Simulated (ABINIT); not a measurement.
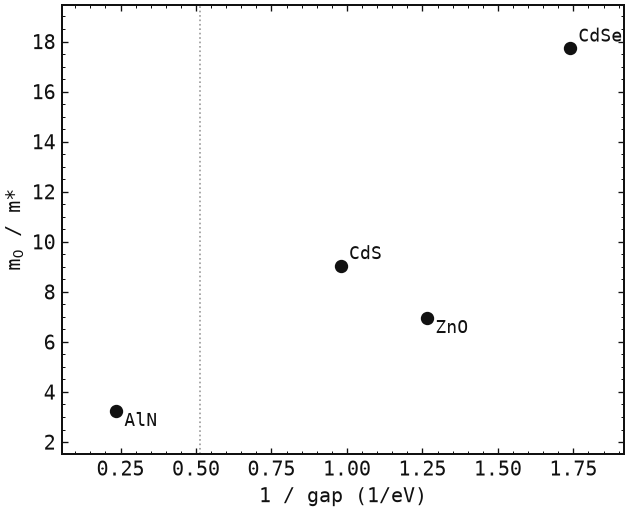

Inverse electron mass at the conduction-band bottom at Γ (harmonic mean of the principal masses, from density-functional perturbation theory in ABINIT) against the inverse direct gap on the same cell, functional and potentials, for wurtzite compounds. No spin polarisation, no spin-orbit coupling; potentials: PseudoDojo NC SR LDA v0.4 stringent, PseudoDojo NC SR LDA v0.4.1 standard, PseudoDojo NC SR PBE v0.4.1 standard and PseudoDojo NC SR PBEsol v0.4.1 standard.

```csv
compound,functional,a (Å),gap at Γ (eV),m*/m0
CdSe,PBEsol,4.300,0.575,0.056
ZnO,LDA,3.249,0.790,0.144
CdS,LDA,4.077,1.021,0.111
AlN,LDA,3.113,4.256,0.309
```

> GaN (PBE, a = 3.189 Å) has a gap of 1.954 eV (dotted line). Estimate its electron mass.

The two-band k·p rule m0/m* = 1 + Ep/Eg turns each pair into an energy Ep: CdSe 9.6, ZnO 4.7, CdS 8.2 and AlN 9.5 eV, with a median of 8.9 eV. Ep varies from compound to compound, so the gap fixes the mass only roughly. With the median, m*/m0 = 1/(1 + 8.9/1.954) = 0.180. The run gives 0.172 (Ep = 9.4 eV), so the estimate is 5 % high.

This Ep is only what the two-band rule gives at this level of theory; tabulated Kane energies are larger. An understated gap makes such a mass too light. ZnO and GaN: the cell was built from a pattern and not relaxed, so its bond lengths can be off. CdSe: spin-orbit coupling is left out, which matters for Se.

Run times: 10 timed runs behind this (inputs of 4 atoms) needed 23 s to 21 min of wall time each (median 2.8 min), on one thread of various AMD EPYC and Arm Neoverse processors. For example: LDA single point (3 runs), 28 s to 2.4 min each; PBE single point, 2.4 min; PBEsol single point, 5.8 min. Launch command: `abinit run.abi > log 2>&1`. This isn't a like-for-like benchmark. The hosts were shared with other jobs, which can slow a run.
